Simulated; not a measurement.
# Cs2ZrI6: what the electrons do

Space group Fm-3m. The cell comes from a database of computed structures, not from a measurement.

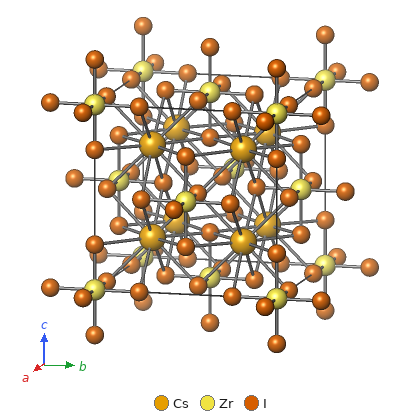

The conventional cell.

```
CELL_PARAMETERS angstrom
11.78595 0.00000 0.00000
0.00000 11.78595 0.00000
0.00000 0.00000 11.78595
ATOMIC_POSITIONS crystal
Cs 0.25000 0.25000 0.25000
Cs 0.75000 0.75000 0.25000
Cs 0.75000 0.25000 0.75000
Cs 0.25000 0.75000 0.75000
Cs 0.75000 0.25000 0.25000
Cs 0.25000 0.75000 0.25000
Cs 0.25000 0.25000 0.75000
Cs 0.75000 0.75000 0.75000
Zr 0.00000 0.00000 0.00000
Zr 0.50000 0.50000 0.00000
Zr 0.50000 0.00000 0.50000
Zr 0.00000 0.50000 0.50000
I 0.24405 0.00000 0.00000
I 0.74405 0.50000 0.00000
I 0.74405 0.00000 0.50000
I 0.24405 0.50000 0.50000
I 0.75595 0.00000 0.00000
I 0.25595 0.50000 0.00000
I 0.25595 0.00000 0.50000
I 0.75595 0.50000 0.50000
I 0.00000 0.24405 0.00000
I 0.50000 0.74405 0.00000
I 0.50000 0.24405 0.50000
I 0.00000 0.74405 0.50000
I 0.50000 0.25595 0.00000
I 0.00000 0.75595 0.00000
I 0.00000 0.25595 0.50000
I 0.50000 0.75595 0.50000
I 0.00000 0.00000 0.24405
I 0.50000 0.50000 0.24405
I 0.50000 0.00000 0.74405
I 0.00000 0.50000 0.74405
I 0.50000 0.00000 0.25595
I 0.00000 0.50000 0.25595
I 0.00000 0.00000 0.75595
I 0.50000 0.50000 0.75595
```

Method: DFT PBE, scalar-relativistic, plane waves, PAW.

Core electrons are frozen (PAW), so the maps are meaningful between the atoms, not at the nuclei.

### 1. Bonding charge

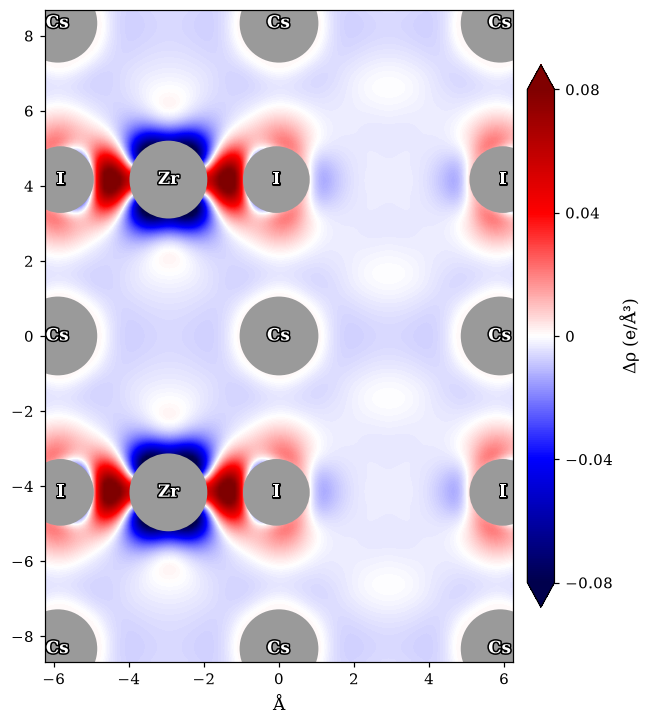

*Bonding charge density, ρ(crystal) − Σ ρ(neutral atoms): a map on the (101) plane of the conventional cell, with grey discs over the atomic cores. Cores are masked to 1.0 Å (Cs), 1.0 Å (Zr) and 0.9 Å (I).*

**What does the deformation density say about the bonding?**

I–Zr (2.88 Å): Δρ is +0.09 e/Å³ at the midpoint, with a peak of 0.1 e/Å³ 1.3 Å from I: bond charge of a polar bond.
- Over the whole cell, outside the masked cores, the largest gain, 0.1 e/Å³, lies 1.3 Å from an iodine nucleus and 1.6 Å from a zirconium one, and the largest loss lies at the edge of the masked core of Zr.
- The rearranged charge, half the integral of |Δρ|, is about 0.16 e an atom.
- Bader charges: Cs +0.84, Zr +1.94 and I −0.60 e.

### 2. States by energy

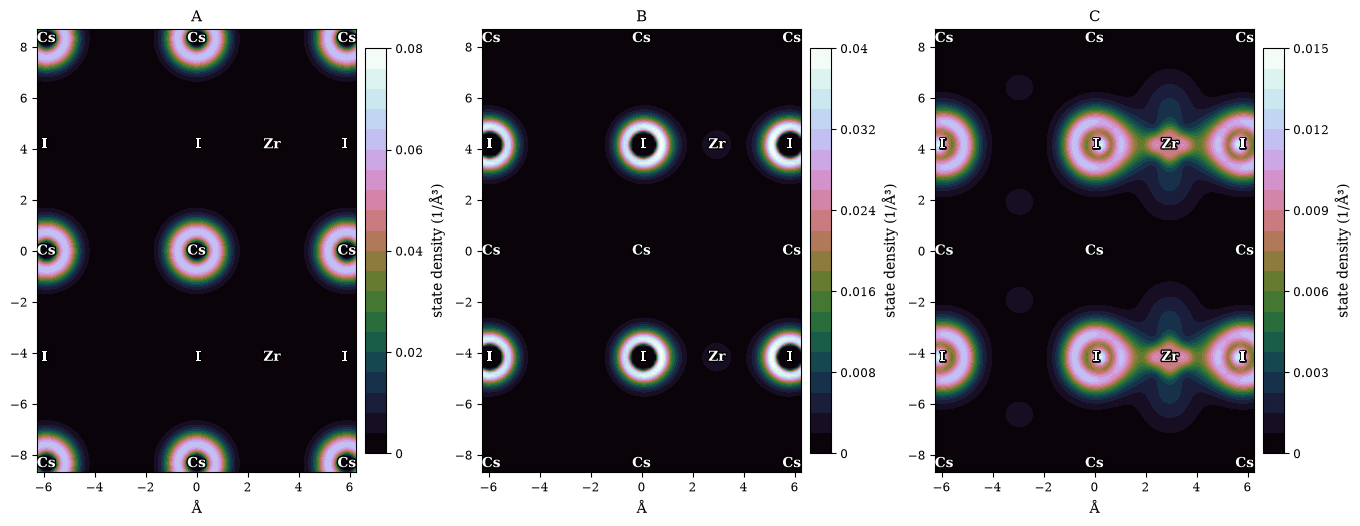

Cs2ZrI6: densities of the states in three energy windows, on the (011) plane of the conventional cell.

**The windows, about the valence-band maximum, are −11.7 to −11.1 eV, −7.43 to −7.27 eV and −3.5 to 0.0 eV. Which panel shows which?**

Panel A: −7.43 to −7.27 eV, a separate group of bands, mainly Cs 5p (over 95 %).
Panel B: −11.7 to −11.1 eV, a separate group of bands, mainly I 5s (95 %).
Panel C: −3.5 to 0.0 eV, the whole upper valence band, mainly I 5p (90 %).
The characters are Löwdin shares on a minimal set of atomic orbitals.

### 3. Doping

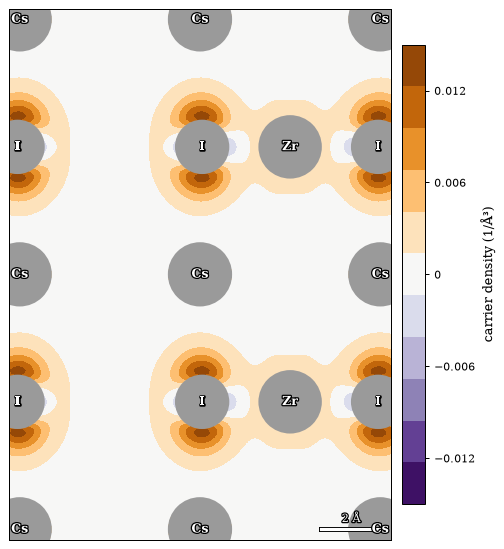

Where the hole sits when 0.5 electron is taken from the 9-atom cell of the calculation (uniform compensating background, atoms fixed); the change of density for each carrier, counted positive where the carrier is: a map on the (101) plane of the conventional cell, with grey discs over the atomic cores. Cores are masked to 1.0 Å (Cs), 1.0 Å (Zr) and 0.9 Å (I).

**Where does the doped charge go?**

Summed over atomic cells sized by the Bader volumes, the hole divides as I about 90 %, Cs little and Zr little; the most favoured element is I, which fills 75 % of the volume. Over the whole cell, outside the cores, it is densest 1.0 Å from an iodine nucleus. The counter-flow of charge adds up to under 0.1 e for each carrier. These are shares of the net change, screening included; the states that take the carrier can be more concentrated.

### 4. Change of volume

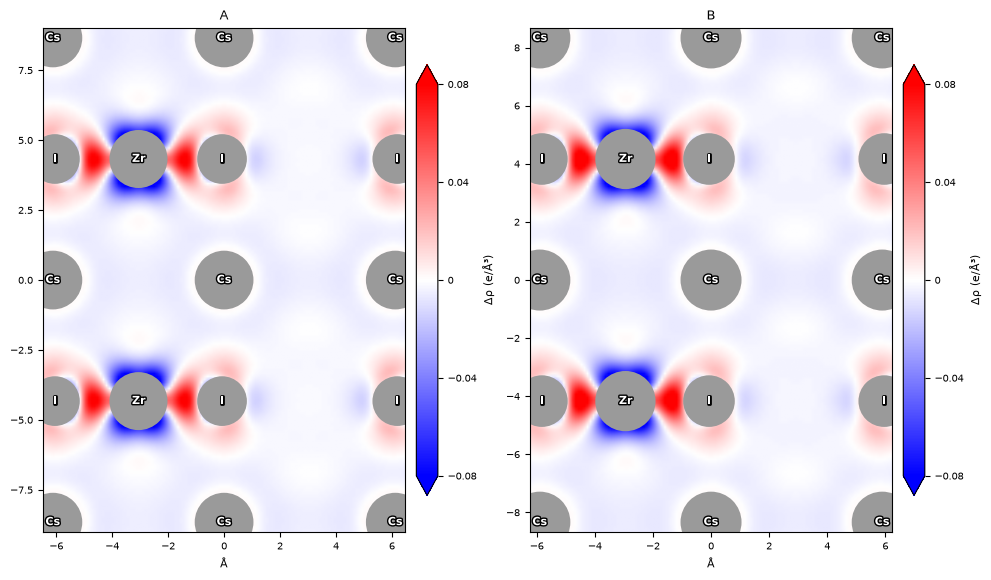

Cs2ZrI6: deformation density on the (101) plane of the conventional cell at two volumes, with the same fractional coordinates and one colour scale. Grey discs cover the cores.

**How do the two volumes compare, and how does the bonding charge respond?**

A is the larger cell: A has 112 % of the volume of B.
From B to A, I–Zr goes from 2.88 to 2.99 Å, and Δρ at its midpoint from +0.09 to +0.08 e/Å³.
The pressure is 0.5 GPa in B and −1.6 GPa in A.
Bader charges in B: Cs +0.84, Zr +1.94 and I −0.60 e; in A: Cs +0.86, Zr +1.95 and I −0.61 e.
The rearranged charge is 0.16 e an atom in B and 0.17 e in A.
The scaled cell isn't relaxed: forces reach 0.7 eV/Å.

### 5. Putting it together

The hole favours I (90 % of it on 75 % of the volume), in line with the top of the valence band, which is mainly I 5p. A carrier enters the states at the band edge, and screening then spreads part of it over the cell. The two pressures give a mean stiffness −ΔP/Δln V of about 18 GPa over this range, with the atoms held at their fractional positions.

Run times: 4 timed runs behind this (inputs of 9 atoms) took 27 to 55 s of wall time each, on 2 threads of Arm Neoverse N1. Launch command: `dft run input.yaml --threads 2 --pin off --max-ram 4096MiB --backend cpu --events-out ev --progress --plain --runs-dir out`. The hosts were shared, and the program was a development build.
